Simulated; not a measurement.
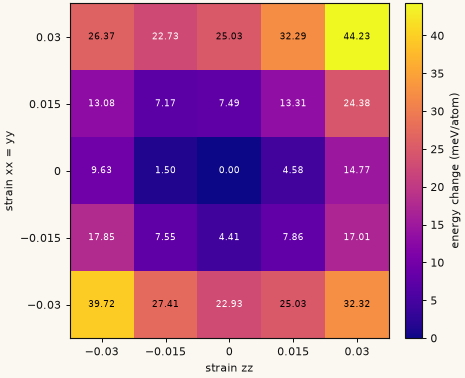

The plot gives the computed map of the energy change over strain zz and strain xx = yy.

Computed with an electronic-structure code: biaxial strain in the xy plane and strain along z of a crystal, fractional coordinates fixed, by plane-wave density functional theory with PAW datasets, free energies less that of the undisturbed cell, pressure positive in compression. Level: LDA, no spin polarisation.

For which of these solids was it computed?
A. Al₂O₃, P-6m2 (No. 187), 13.5 Å³/atom
B. Si, P6/mmm (No. 191), 14.7 Å³/atom
C. AlGaN₂, P-4m2 (No. 115), 10.9 Å³/atom

Answer. B, Si: energy change from 0.00 meV/atom to 44.23 meV/atom. The others give: AlGaN₂, energy change from −3.32 meV/atom to 77.82 meV/atom; Al₂O₃, energy change from −15 meV/atom to 94 meV/atom.

For Al₂O₃, limits of the calculation: reference crystal is not relaxed.

For AlGaN₂, limits of the calculation: reference crystal is not relaxed.

For Si, limits of the calculation: reference crystal is not relaxed.

Cost: 75 of the runs behind this (LDA single point) took 4.7 to 19 s of wall time each (median 9.8 s), on one thread of AMD EPYC (Zen 3) or Intel Xeon at 2.5 GHz (Skylake/Cascade Lake). The hosts were shared, and the program was a development build.
